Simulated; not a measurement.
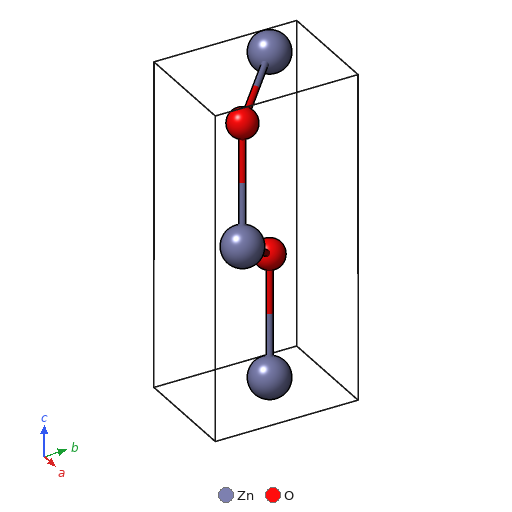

System: a slab cut from ZnO (slab content Zn₁₀O₁₀), space group P6_3mc (No. 186). The picture shows the bulk cell.

Structure:
```
CELL_PARAMETERS angstrom
3.23002 0.00000 0.00000
-1.61501 2.79728 0.00000
0.00000 0.00000 5.21430
ATOMIC_POSITIONS crystal
Zn 0.33333 0.66667 0.00158
Zn 0.66667 0.33333 0.50158
O 0.33333 0.66667 0.38052
O 0.66667 0.33333 0.88052
```

Calculation: spacing and rumpling of the atomic planes of a slab cut from the relaxed bulk cell along the Miller plane (conventional indices), bottom to top, after all atoms relax, plane waves with PAW datasets, Γ-centred k mesh. Level: PBEsol, no spin polarisation.

```
                               setting             value
space group in which the indices count               186
                        Miller index h                 1
                        Miller index k                 0
                        Miller index l                 1
                             top plane                 O
                          bottom plane                 O
                                planes                20
                          surface cell            (1, 1)
                 slab thickness as cut           11.91 Å
                                vacuum              15 Å
                          surface area          19.11 Å²
                             surface a            3.23 Å
                             surface b           6.134 Å
                         surface angle           105.3 °
                            slab atoms                20
                           wave cutoff            420 eV
                                k mesh             9×5×1
                           occupations          Gaussian
                        smearing width           0.05 eV
                              boundary  dipole corrected
```

What does the calculation give for the spacing change of each pair of planes? The cases: 1–2; 2–3; 3–4; 4–5; 5–6; 6–7; 7–8; 8–9; 9–10; 10–11; 11–12; 12–13; 13–14; 14–15; 15–16; 16–17; 17–18; 18–19; 19–20.

The least value, −0.739 Å, is that of 4–5, and the largest, 0.475 Å, that of 3–4. In rising order: 4–5 (−0.739), 1–2 (−0.500), 17–18 (−0.231), 7–8 (−0.112), 9–10 (−0.108), 13–14 (−0.100), 10–11 (−0.068), 12–13 (−0.057), 16–17 (0.021), 2–3 (0.031), 5–6 (0.057), 15–16 (0.069), 14–15 (0.079), 19–20 (0.096), 18–19 (0.127), 8–9 (0.133), 11–12 (0.165), 6–7 (0.339), 3–4 (0.475), in Å. The spacing to next, in Å, is 0.620 for 1–2, 0.442 for 2–3, 0.998 for 3–4, −0.329 for 4–5, 1.177 for 5–6, 0.750 for 6–7, 0.411 for 7–8, 0.544 for 8–9, 1.012 for 9–10, 0.343 for 10–11, 0.689 for 11–12, 0.354 for 12–13, 1.020 for 13–14, 0.490 for 14–15, 0.592 for 15–16, 0.432 for 16–17, 0.889 for 17–18, 0.537 for 18–19 and 0.619 for 19–20. The content of the two planes is O and Zn for 1–2, Zn and Zn for 2–3, Zn and O for 3–4, O and O for 4–5, O and Zn for 5–6, Zn and Zn for 6–7, Zn and O for 7–8, O and O for 8–9, O and Zn for 9–10, Zn and Zn for 10–11, Zn and O for 11–12, O and O for 12–13, O and Zn for 13–14, Zn and Zn for 14–15, Zn and O for 15–16, O and O for 16–17, O and Zn for 17–18, Zn and Zn for 18–19 and Zn and O for 19–20.

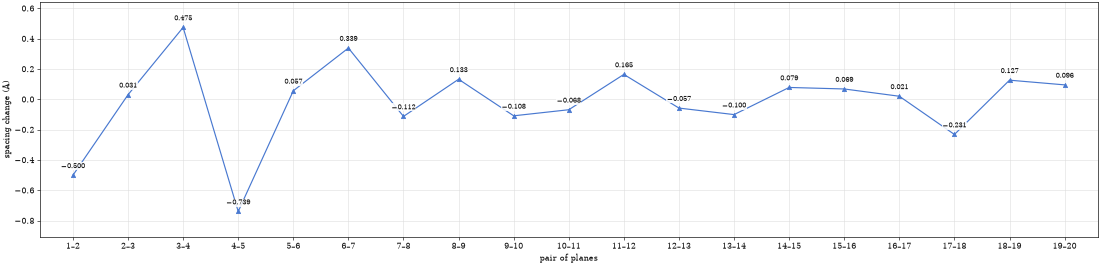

Keep in mind: a crossing between the sampled k points may be missed; k mesh lowers the symmetry; odd k mesh can miss points on the zone edge; polar or open-shell cut of an insulator, not reconstructed; the slab's middle relaxes too; xc potential rough in thin density.

Wall-clock times: PBEsol cell relaxation (4 atoms), 19 s on 2 threads of Intel Xeon Platinum 8581C (Emerald Rapids); PBEsol single point (2 runs, 4 to 20 atoms), 2.5 to 42 s each on 2 threads of AMD EPYC 9R45 (Zen 5); PBEsol relaxation (20 atoms), 15 min on 2 threads of AMD EPYC 9R45 (Zen 5). Launch command: `dft run input.yaml --threads 2 --pin off --max-ram 5120MiB --backend cpu --events-out ev --progress --plain --runs-dir out`. The times give a sense of scale, and aren't a controlled comparison. The hosts were shared, so the times are rough. The program was a development build.
